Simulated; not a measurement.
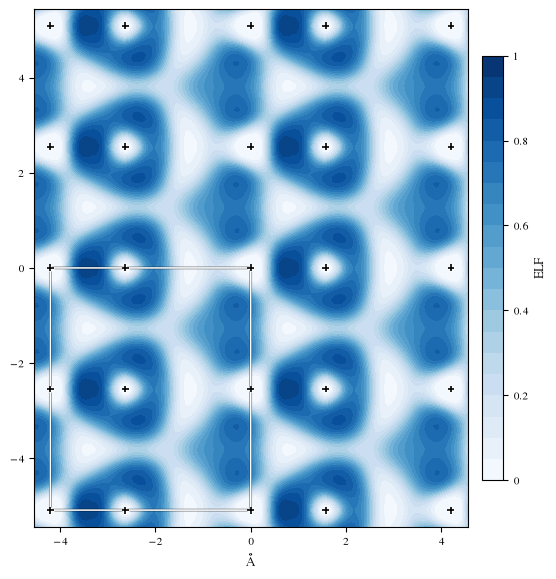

The electron localisation function on a plane through atoms (crosses mark nuclei in the plane).

The calculation used an electronic-structure code, DFT r2SCAN, scalar-relativistic, plane waves, PAW.

Candidates:
A. CoO, a = 3.20 Å, b = 3.20 Å, c = 15.40 Å, α = 90.00°, β = 90.00°, γ = 120.00°. Space group R3m; a cell that goes back to a database of computed crystals (as listed there, or changed since), not necessarily the ambient phase; spin-polarised.
B. BN, a = 2.54 Å, b = 4.21 Å, c = 4.41 Å, α = 90.00°, β = 90.00°, γ = 89.99°. Space group P6₃mc; a structure from a database of computed crystals, not necessarily the ambient phase; changed on purpose from its base cell (atom 2 moved 0.75 A; relaxed back).
C. Ba2SrTi3O9, a = 5.59 Å, b = 16.76 Å, c = 4.04 Å, α = 90.00°, β = 90.00°, γ = 90.00°. Space group Cmm2; a cell that goes back to a database of computed crystals (as listed there, or changed since), not necessarily the ambient phase; computed without spin polarisation.

Which system is this?

Answer. Candidate B: BN on the (101̄) plane of the calculation cell, which holds B and N. B–N (1.58 Å): the ELF peaks at about 0.95 between the atoms; a shared but strongly polarised pair.

Wall time of the runs: r2SCAN single point (4 atoms), 7.5 min on one thread; r2SCAN cell relaxation (2 runs, 8 to 15 atoms), 9.8 to 17 min each on 1 to 4 threads. They ran on Intel Xeon at 2.5 GHz (Skylake/Cascade Lake). Each time covers all that its run computed. The hosts were shared, so the times are rough. The program was a development build.
